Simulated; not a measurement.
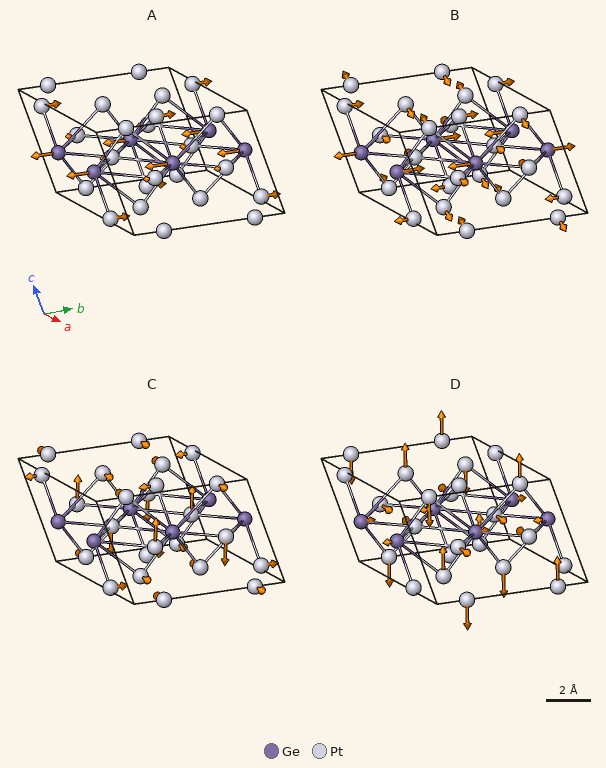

Four optical modes of a crystal of GePt$_{3}$ at the zone centre, in no order. Displacements are drawn as orange arrows; their common scale and sign are arbitrary. Style: ball-and-stick. Shown: the conventional cell (2 times the calculation's cell), from a free direction. Lengths and directions refer to the drawn axes.

Computed with an electronic-structure code, DFT PBEsol, scalar-relativistic, plane waves, PAW. (plane-wave cutoff 420 eV; k-point mesh 8 × 8 × 10; occupations fermi dirac; smearing width 0.15 eV; no spin polarisation)

The frequencies depend somewhat on the k-mesh and the smearing.

Order them from the lowest to the highest frequency (imaginary ones first).

Answer. D (50 cm⁻¹), C (86 cm⁻¹), B (98 cm⁻¹), A (125 cm⁻¹). D, B_g: The Pt (4i) atoms hardly move; atoms of one kind move against one another, with no net shift of any sublattice; the kinetic energy is shared as Pt 96 %, Ge 4 %. C, B_g: The Ge atoms hardly move; atoms of one kind move against one another, with no net shift of any sublattice. B, B_g: Atoms of one kind move against one another, with no net shift of any sublattice; the kinetic energy is shared as Pt 74 %, Ge 26 %. A, A_u: The Pt (4g) atoms hardly move; the Ge and Pt (4h) sublattices move against the Pt (4i) sublattice, along b; the kinetic energy is shared as Pt 56 %, Ge 44 %. The crystal is metallic in this run.

Time and hardware: the PBEsol phonon run behind this needed 14 min of wall time on 4 threads of Intel Xeon 6975P-C (Granite Rapids), with a peak memory of 7.4 GiB. Launch command: `dft run input.yaml --threads 4 --pin off --max-ram 12288MiB --backend cpu --events-out ev --progress --plain --runs-dir out`. The host was shared, and the program was a development build.
